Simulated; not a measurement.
```cif
data_structure
_symmetry_space_group_name_H-M 'P 1'
_symmetry_Int_Tables_number 1
_cell_length_a 7.7506
_cell_length_b 7.7506
_cell_length_c 7.7506
_cell_angle_alpha 109.366
_cell_angle_beta 109.366
_cell_angle_gamma 109.682
_cell_volume 358.41
loop_
_atom_site_label
_atom_site_type_symbol
_atom_site_fract_x
_atom_site_fract_y
_atom_site_fract_z
_atom_site_occupancy
Al1 Al 0.99873 0.74873 0.20754 1
Al2 Al 0.29120 0.04120 0.79246 1
Al3 Al 0.24000 0.49839 0.24857 1
Al4 Al 0.74839 0.99000 0.24857 1
Al5 Al 0.99983 0.24143 0.75143 1
Al6 Al 0.49143 0.74983 0.75143 1
Al7 Al 0.51051 0.26051 0.26247 1
Al8 Al 0.74804 0.49804 0.73753 1
Ga1 Ga 0.71588 0.74785 0.50000 1
Ga2 Ga 0.99995 0.00151 0.98863 1
Ga3 Ga 0.99785 0.46588 0.50000 1
Ga4 Ga 0.49071 0.00084 0.50000 1
Ga5 Ga 0.76289 0.26133 0.01137 1
Ga6 Ga 0.25151 0.74995 0.98863 1
Ga7 Ga 0.25084 0.24071 0.50000 1
Ga8 Ga 0.51133 0.51289 0.01137 1
Al9 Al 0.00190 0.75190 0.50000 1
N1 N 0.26911 0.01911 0.02309 1
N2 N 0.26398 0.49457 0.50000 1
N3 N 0.74457 0.01398 0.50000 1
N4 N 0.00608 0.25608 0.00000 1
N5 N 0.50608 0.75608 0.00000 1
N6 N 0.50570 0.25570 0.50000 1
N7 N 0.74602 0.49602 0.97691 1
N8 N 0.99384 0.00135 0.23688 1
N9 N 0.25695 0.26446 0.76312 1
N10 N 0.25135 0.74384 0.23688 1
N11 N 0.73301 0.22158 0.23915 1
N12 N 0.99387 0.48244 0.76085 1
N13 N 0.51446 0.00695 0.76312 1
N14 N 0.47158 0.48301 0.23915 1
N15 N 0.73244 0.74387 0.76085 1
```

Level of theory: DFT PBE, scalar-relativistic, plane waves, PAW.

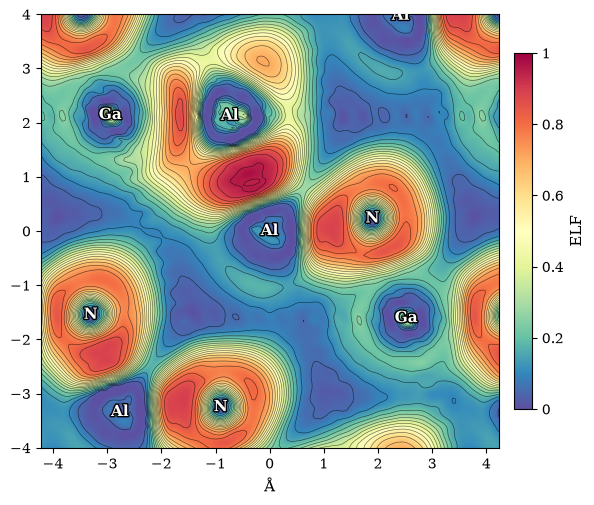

Al₉Ga₈N₁₅ (cell charge −2, with a compensating background) (cell with a defect). Electron localisation function on the (100) plane of the calculation cell.

Core electrons are frozen (PAW), and the valence fields are smoothed inside the atomic spheres.

Question: Interpret the plot.

Answer: Atoms in the plane: Al, Ga and N. Al–N (1.88 Å): the ELF peaks at about 0.90 between the atoms: a shared but strongly polarised pair. Ga–N (1.94 Å): the ELF peaks at about 0.85 in the valence shell of N, 0.7 Å from its nucleus, and is about 0.45 at the midpoint. Al–Al (2.25 Å): the ELF peaks at about 1 between the atoms; localised, covalent bonding. Al–N (1.91 Å): the ELF peaks at about 0.90 in the valence shell of N, 0.7 Å from its nucleus, and is about 0.85 at the midpoint.

A run of the PBE relaxation behind this (32 atoms in its input) took 34 s (wall time) on 4 threads of Arm Neoverse V1, with a peak memory of 0.92 GiB. The command was `dft run input.yaml --threads 4 --pin off --max-ram 6144MiB --backend cpu --events-out ev --progress --plain --runs-dir out`. The host was shared, so the time is rough. The program was a development build.
